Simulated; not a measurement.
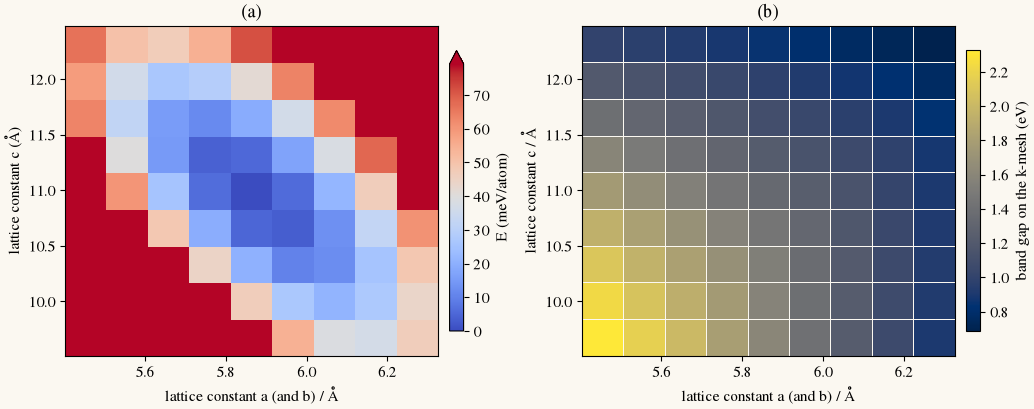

CdGa2Se4 (I-4, No. 82; 7 atoms in the cell). The energy is mapped over the lattice constants a and c of the conventional cell. The first coordinate is: lattice constant a (and b); the second: lattice constant c. Nothing is relaxed (fractional coordinates fixed). Grid: 9 × 9 points. Energies are in meV/atom, from the lowest grid point. The cutoff or the k-mesh is coarse on purpose, so the values aren't converged. The calculation used DFT PBE, scalar-relativistic, plane waves, PAW. Settings: cutoff 420 eV, k-mesh 4×4×4, gaussian smearing 0.05 eV, no spin polarisation.

Panel (a) is the energy; panel (b) is the computed band gap on the k-mesh, in eV.

The picture shows one coloured cell a grid point, one colour for all values above the top of the scale.

How does the band gap on the k-mesh vary over the map, and what is it at the lowest grid point?

Answer. It runs from 0.69 eV at lattice constant a (and b) = 6.275 Å, lattice constant c = 12.314 Å to 2.32 eV at lattice constant a (and b) = 5.454 Å, lattice constant c = 9.675 Å. At the lowest grid point, lattice constant a (and b) = 5.864 Å, lattice constant c = 10.995 Å, it is 1.34 eV.

Time and hardware: the run behind this (7 atoms in its input) took 7.9 min of wall time on 2 threads of Intel Xeon Platinum 8488C (Sapphire Rapids). Launch command: `dft run input.yaml --threads 2 --pin off --max-ram 4096MiB --backend cpu --events-out ev --progress --plain --runs-dir out`. The host was shared, and the program was a development build.
